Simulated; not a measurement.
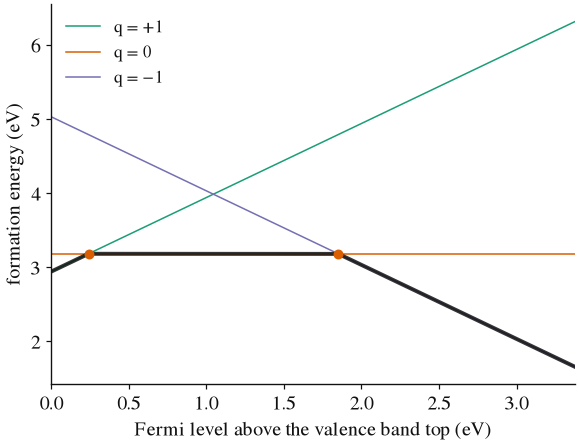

Caption: Formation energy of each charge state against the Fermi level for substitution (removed Ga, added Ni) in Al₃GaN₄. The thick line follows the lowest charge state; the axis spans the host's computed gap.

The stable charge changes at 0.24 eV (+1/0) and 1.85 eV (0/−1) above the valence band top. Of the charges run, the lowest is +1 at the valence band top, 0 at mid-gap and −1 at the conduction band bottom, 3.37 eV higher. With the Fermi level at mid-gap the formation energy is 3.2 eV against the elements' standard states.

Calculation: charge states of a point defect in a periodic supercell, each relaxed, energies over the elements' standard states with the Fermi level at the host's valence band top, point-charge and potential alignment terms added, no band filling term, levels over that top; plane waves with PAW datasets; energies extrapolated to zero smearing. Level: PBE, allowed.

host atoms in supercell 32; wave cutoff 420 eV; k mesh 2×2×2; occupations Gaussian; smearing width 0.01 eV; k shift (0.5, 0.5, 0.5) (mesh steps); start displacement 0 Å; defect kind substitution; removed element Ga; added element Ni; defect place (0.4994, 0, 0.6662) (fraction of the host cell vector); host gap 3.374 eV; static dielectric xx yy zz (10.14, 8.78, 8.82).

Cell as given: a = 5.083 Å, b = 3.151 Å, c = 5.455 Å, α = 90.00°, β = 90.04°, γ = 90.00°; 8 atoms.

Keep in mind: a crossing between the sampled k points may be missed; another magnetic order may lie lower; charged cell in a neutralising background; coarse k mesh; potential alignment in doubt; small supercell; symmetry that the supercell leaves at the site kept.

Wall time of the runs with 32 atoms in the input: PBE single point, 3.3 s; PBE relaxation (3 runs), 54 to 70 s each. They ran on 4 threads of Intel Xeon Platinum 8488C (Sapphire Rapids). Launch command: `dft run input.yaml --threads 4 --pin off --max-ram 10240MiB --backend cpu --events-out ev --progress --plain --runs-dir out`. The times give a sense of scale, and aren't a controlled comparison. The machines were shared with other jobs. The program was a development build.
